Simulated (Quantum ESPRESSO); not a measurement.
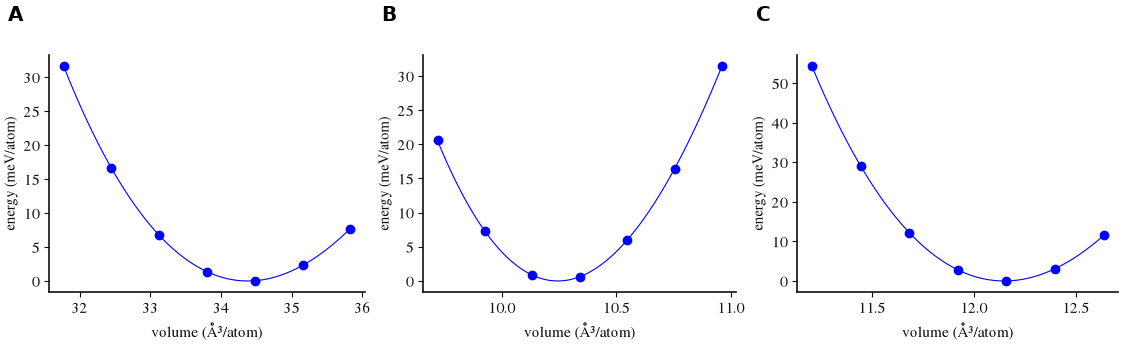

Each panel shows the energy against volume for one of these solids: SiC, P6_3mc (No. 186); Sn, Fd-3m (No. 227); SnO₂, P4_2/mnm (No. 136).

Computed with Quantum ESPRESSO 7.5: plane-wave DFT, no spin polarisation; energies at scaled volumes of the given cell, shape and fractions fixed, counted from the fit's minimum, third-order Birch-Murnaghan fit. Level: PBEsol with D4.

Which panel belongs to which solid?

A is Sn (energy from 0.03 meV/atom to 31.63 meV/atom, V0 34.38 Å³/atom, B0 43.8 GPa); B is SiC (energy from 0.61 meV/atom to 31.42 meV/atom, V0 10.24 Å³/atom, B0 225 GPa); C is SnO₂ (energy from 0.01 meV/atom to 54.34 meV/atom, V0 12.15 Å³/atom, B0 204 GPa).

For SiC, limits of the calculation: the atomic fractions, and in a volume scan the shape, are frozen while scaling, which makes layered, chain and framework solids too stiff.

For SnO₂, limits of the calculation: the atomic fractions, and in a volume scan the shape, are frozen while scaling, which makes layered, chain and framework solids too stiff.

Run times: 3 timed runs behind this (PBEsol+D4 equation of state; inputs of 2 to 6 atoms) took 3.4 to 5.1 min of wall time each, on one thread of Arm Neoverse V2 or Intel Xeon 6975P-C (Granite Rapids). The hosts were shared, so the times are rough.
